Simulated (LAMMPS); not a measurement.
# Geometry relaxation of SiC

The run: geometry relaxation of SiC (F-43m, 2 atoms in the cell). Method and program: classical potential SiCGe.tersoff (style tersoff) (LAMMPS 22 Jul 2025 update 4).

The structure derives from an entry of the Crystallography Open Database. The geometry comes from this level: r2SCAN.

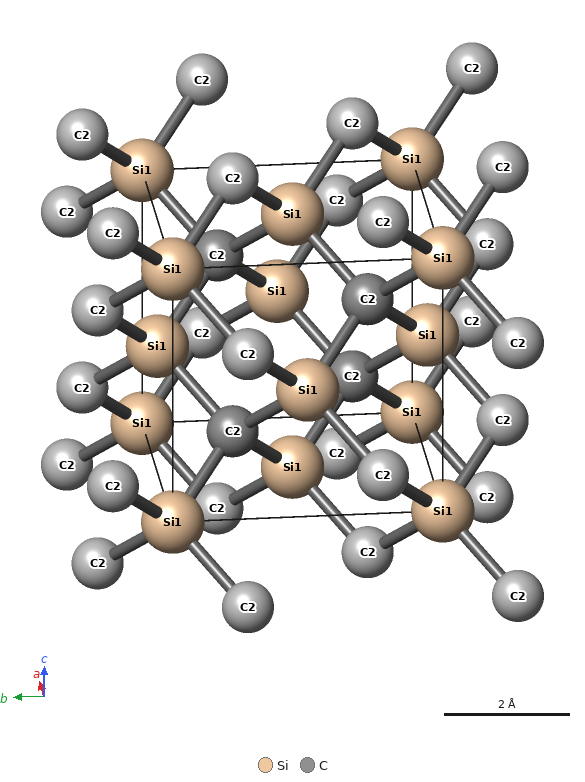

Fig. 1: The structure as given in the input (ball-and-stick view of the cell 4 times as large as that of the calculation, set on its symmetry axes, seen at an oblique angle; neighbours outside the cell are drawn fainter; atoms are numbered from 1 in the order of the input). Near neighbours in the crystal (not all of them lie inside the picture): Si has 4 C at 1.89 Å; C has 4 Si at 1.89 Å.

Summary:

| quantity | value |
| --- | --- |
| outcome | converged |
| space group (tolerance 0.01 Å) | F-43m (216) |
| potential energy | −12.3293 eV |
| pressure | 0.00 GPa |
| final volume | 20.17 Å³ |
| final cell | a = 3.055 Å, b = 3.055 Å, c = 3.055 Å, α = 60.00°, β = 60.00°, γ = 60.00° |
| hardware | 1 thread of Intel Xeon @ 2.50GHz (Skylake/Cascade Lake), 189 GiB of memory available, shared host |
| peak memory | 0.028 GiB |

Input file:
```
units metal
boundary p p p
atom_style atomic
read_data data.lmp
pair_style tersoff
pair_coeff * * SiCGe.tersoff Si(D) C
thermo_style custom step pe press pxx pyy pzz pyz pxz pxy vol fmax
thermo_modify format float %.8f
dump 1 all custom 10 dump.lmp id type x y z fx fy fz
dump_modify 1 sort id format float %.8f
thermo 10
fix 1 all box/relax tri 0.0 vmax 0.001
min_style cg
minimize 0.0 1.0e-6 400 4000
minimize 0.0 1.0e-6 400 4000
unfix 1
undump 1
write_dump all custom end.lmp id type x y z modify sort id format float %.8f
run 0
```

File data.lmp:
```
crystal

2 atoms
2 atom types

0.0 3.08022738 xlo xhi
0.0 2.66755516 ylo yhi
0.0 2.51499512 zlo zhi
1.54011369 1.54011369 0.88918505 xy xz yz

Masses

1 28.0850
2 12.0110

Atoms

1 1 3.08022738 0.00000000 0.00000000
2 2 1.54011369 0.88918505 0.62874878
```

Command:
```bash
lmp -in in.lmp -log none -nocite
```

Output:
```
using 1 OpenMP thread(s) per MPI task
Reading data file ...
  triclinic box = (0 0 0) to (3.0802274 2.6675552 2.5149951) with tilt (1.5401137 1.5401137 0.88918505)
WARNING: Triclinic box skew is large. LAMMPS will run inefficiently. (src/src/domain.cpp:221)
  1 by 1 by 1 MPI processor grid
  reading atoms ...
  2 atoms
  read_data CPU = 0.001 seconds
Neighbor list info ...
  max neighbors/atom: 2000, page size: 100000
  master list distance cutoff = 5
  ghost atom cutoff = 5
  binsize = 2.5, bins = 3 2 2
  1 neighbor lists, perpetual/occasional/extra = 1 0 0
  (1) pair tersoff, perpetual
      attributes: full, newton on
      pair build: full/bin/atomonly
      stencil: full/bin/3d
      bin: standard
Setting up cg style minimization ...
  Unit style    : metal
  Current step  : 0
WARNING: Energy due to 6 extra global DOFs will be included in minimizer energies
 (src/src/min.cpp:222)
Per MPI rank memory allocation (min/avg/max) = 4.208 | 4.208 | 4.208 Mbytes
   Step         PotEng         Press           Pxx            Pyy            Pzz            Pyz            Pxz            Pxy           Volume          Fmax
         0  -12.32118906 -51681.33109703 -51681.33178657 -51681.33661288 -51681.32489165 0.00398752 -0.00000000 -0.00000000 20.66490115 0.00000008
        10  -12.32932950 -320.83048019 -259.20552608 -379.29525549 -323.99065901 -683.37867320 -149.56869605 558.92633973 20.17311550 0.00893427
        20  -12.32933364 -0.00289294 -0.01815743 0.01416309 -0.00468447 0.01993052 0.04168089 0.01556188 20.17022622 0.00000103
        21  -12.32933364 0.01678841 0.02927861 0.00309967 0.01798694 0.01857635 0.02591628 0.00286473 20.17022604 0.00000014
Loop time of 0.000953497 on 1 procs for 21 steps with 2 atoms

0.0% CPU use with 1 MPI tasks x 1 OpenMP threads

Minimization stats:
  Stopping criterion = force tolerance
  Energy initial, next-to-last, final =
     -12.3211890553361  -12.3293336425255  -12.3293336425255
  Force two-norm initial, final = 1.1545621 6.8562838e-07
  Force max component initial, final = 0.6665868 4.0283406e-07
  Final line search alpha, max atom move = 1 4.0283406e-07
  Iterations, force evaluations = 21 32

MPI task timing breakdown:
Section |  min time  |  avg time  |  max time  |%varavg| %total
---------------------------------------------------------------
Pair    | 0.00041164 | 0.00041164 | 0.00041164 |   0.0 | 43.17
Neigh   | 0          | 0          | 0          |   0.0 |  0.00
Comm    | 0.00012233 | 0.00012233 | 0.00012233 |   0.0 | 12.83
Output  | 0.00010053 | 0.00010053 | 0.00010053 |   0.0 | 10.54
Modify  | 0          | 0          | 0          |   0.0 |  0.00
Other   |            | 0.000319   |            |       | 33.45

Nlocal:              2 ave           2 max           2 min
Histogram: 1 0 0 0 0 0 0 0 0 0
Nghost:            187 ave         187 max         187 min
Histogram: 1 0 0 0 0 0 0 0 0 0
Neighs:              0 ave           0 max           0 min
Histogram: 1 0 0 0 0 0 0 0 0 0
FullNghs:           92 ave          92 max          92 min
Histogram: 1 0 0 0 0 0 0 0 0 0

Total # of neighbors = 92
Ave neighs/atom = 46
Neighbor list builds = 0
Dangerous builds = 0
Setting up cg style minimization ...
  Unit style    : metal
  Current step  : 21
WARNING: Energy due to 6 extra global DOFs will be included in minimizer energies
 (src/src/min.cpp:222)
Per MPI rank memory allocation (min/avg/max) = 5.486 | 5.486 | 5.486 Mbytes
   Step         PotEng         Press           Pxx            Pyy            Pzz            Pyz            Pxz            Pxy           Volume          Fmax
        21  -12.32933364 0.01678840 0.02927860 0.00309967 0.01798694 0.01857635 0.02591628 0.00286473 20.17022604 0.00000014
        22  -12.32933364 -0.00602574 -0.01358512 0.00216395 -0.00665607 0.00333681 0.01548736 0.00397287 20.17022624 0.00000009
Loop time of 0.000159831 on 1 procs for 1 steps with 2 atoms

0.0% CPU use with 1 MPI tasks x 1 OpenMP threads

Minimization stats:
  Stopping criterion = force tolerance
  Energy initial, next-to-last, final =
     -12.3293336425256  -12.3293336425256  -12.3293336425256
  Force two-norm initial, final = 6.8072299e-07 3.4102796e-07
  Force max component initial, final = 3.995937e-07 2.3879399e-07
  Final line search alpha, max atom move = 1 2.3879399e-07
  Iterations, force evaluations = 1 2

MPI task timing breakdown:
Section |  min time  |  avg time  |  max time  |%varavg| %total
---------------------------------------------------------------
Pair    | 3.7308e-05 | 3.7308e-05 | 3.7308e-05 |   0.0 | 23.34
Neigh   | 0          | 0          | 0          |   0.0 |  0.00
Comm    | 1.1635e-05 | 1.1635e-05 | 1.1635e-05 |   0.0 |  7.28
Output  | 0          | 0          | 0          |   0.0 |  0.00
Modify  | 0          | 0          | 0          |   0.0 |  0.00
Other   |            | 0.0001109  |            |       | 69.38

Nlocal:              2 ave           2 max           2 min
Histogram: 1 0 0 0 0 0 0 0 0 0
Nghost:            339 ave         339 max         339 min
Histogram: 1 0 0 0 0 0 0 0 0 0
Neighs:              0 ave           0 max           0 min
Histogram: 1 0 0 0 0 0 0 0 0 0
FullNghs:           92 ave          92 max          92 min
Histogram: 1 0 0 0 0 0 0 0 0 0

Total # of neighbors = 92
Ave neighs/atom = 46
Neighbor list builds = 0
Dangerous builds = 0
WARNING: No fixes with time integration, atoms won't move
Setting up Verlet run ...
  Unit style    : metal
  Current step  : 22
  Time step     : 0.001
Per MPI rank memory allocation (min/avg/max) = 3.111 | 3.111 | 3.111 Mbytes
   Step         PotEng         Press           Pxx            Pyy            Pzz            Pyz            Pxz            Pxy           Volume          Fmax
        22  -12.32933364 -0.00602574 -0.01358512 0.00216395 -0.00665607 0.00333681 0.01548736 0.00397287 20.17022624 0.00000009
Loop time of 2.5e-06 on 1 procs for 0 steps with 2 atoms

0.0% CPU use with 1 MPI tasks x 1 OpenMP threads

MPI task timing breakdown:
Section |  min time  |  avg time  |  max time  |%varavg| %total
---------------------------------------------------------------
Pair    | 0          | 0          | 0          |   0.0 |  0.00
Neigh   | 0          | 0          | 0          |   0.0 |  0.00
Comm    | 0          | 0          | 0          |   0.0 |  0.00
Output  | 0          | 0          | 0          |   0.0 |  0.00
Modify  | 0          | 0          | 0          |   0.0 |  0.00
Other   |            | 2.5e-06    |            |       |100.00

Nlocal:              2 ave           2 max           2 min
Histogram: 1 0 0 0 0 0 0 0 0 0
Nghost:            339 ave         339 max         339 min
Histogram: 1 0 0 0 0 0 0 0 0 0
Neighs:              0 ave           0 max           0 min
Histogram: 1 0 0 0 0 0 0 0 0 0
FullNghs:           92 ave          92 max          92 min
Histogram: 1 0 0 0 0 0 0 0 0 0

Total # of neighbors = 92
Ave neighs/atom = 46
Neighbor list builds = 0
Dangerous builds = 0
```

Trajectory as extended XYZ (Å, eV, eV/Å), 5 frames, from step=0 to step=22:
```
2
Lattice="3.0802 0.0000 0.0000 1.5401 2.6676 0.0000 1.5401 0.8892 2.5150" Properties=species:S:1:pos:R:3:forces:R:3 step=0 energy=-12.32119 pressure_GPa=-5.17
Si    0.0000    0.0000    0.0000    0.0000   0.0000   0.0000
C     1.5401    0.8892    0.6287    0.0000   0.0000   0.0000
2
Lattice="3.0555 0.0000 0.0000 1.5273 2.6463 0.0000 1.5281 0.8831 2.4949" Properties=species:S:1:pos:R:3:forces:R:3 step=10 energy=-12.32933 pressure_GPa=-0.03
Si    0.0125    0.0107    0.0101   -0.0089  -0.0009  -0.0001
C     1.5400    0.8929    0.6338    0.0089   0.0009   0.0001
2
Lattice="3.0555 0.0000 0.0000 1.5277 2.6461 0.0000 1.5277 0.8820 2.4948" Properties=species:S:1:pos:R:3:forces:R:3 step=20 energy=-12.32933 pressure_GPa=-0.00
Si    0.0124    0.0107    0.0101    0.0000   0.0000   0.0000
C     1.5401    0.8928    0.6338    0.0000   0.0000   0.0000
2
Lattice="3.0555 0.0000 0.0000 1.5277 2.6461 0.0000 1.5277 0.8820 2.4948" Properties=species:S:1:pos:R:3:forces:R:3 step=21 energy=-12.32933 pressure_GPa=0.00
Si    0.0124    0.0107    0.0101    0.0000   0.0000   0.0000
C     1.5401    0.8928    0.6338    0.0000   0.0000   0.0000
2
Lattice="3.0555 0.0000 0.0000 1.5277 2.6461 0.0000 1.5277 0.8820 2.4948" Properties=species:S:1:pos:R:3:forces:R:3 step=22 energy=-12.32933 pressure_GPa=-0.00
Si    3.0678    3.5389    2.5049    0.0000   0.0000   0.0000
C     1.5401    0.8928    0.6338    0.0000   0.0000   0.0000
```

Timing: the LAMMPS run behind this (2 atoms in its input) took 0.47 s (wall time) on one thread of Intel Xeon at 2.5 GHz (Skylake/Cascade Lake). The machine was shared with other jobs.
